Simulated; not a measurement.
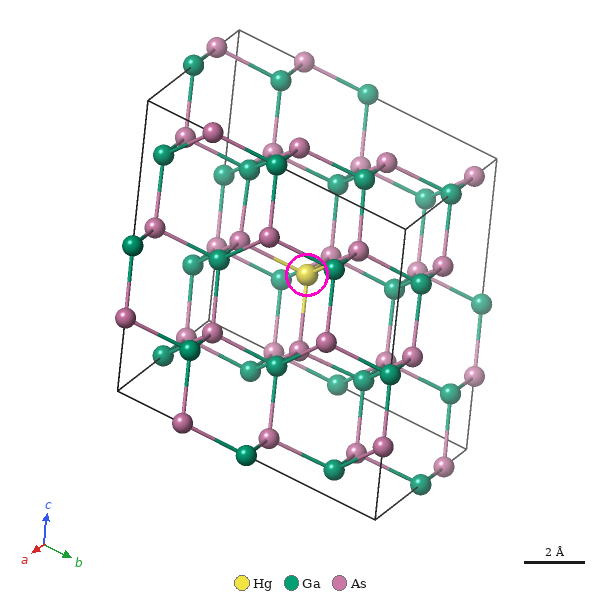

Ball-and-stick representation of a periodic structure, projected slightly off an axis. The supercell is outlined; an atom on or near a face, edge or corner is repeated at each equivalent position. The host is GaAs, in a cell of 32 sites, and the cell carries a charge of -1. A ring marks the defect's site.

Q: Name the defect and give its surroundings.

A: Mercury on a gallium site (a substitutional impurity). It is bonded to four As in a tetrahedral arrangement at about 2.6 Å.

The atoms were relaxed in the host's cell with DFT PBEsol, scalar-relativistic, plane waves, PAW.

Timing: the PBEsol relaxation behind this (32 atoms in its input) took 63 s on 8 threads of Arm Neoverse N1, with a peak memory of 2.4 GiB. The machine was shared with other jobs. The program was a development build.
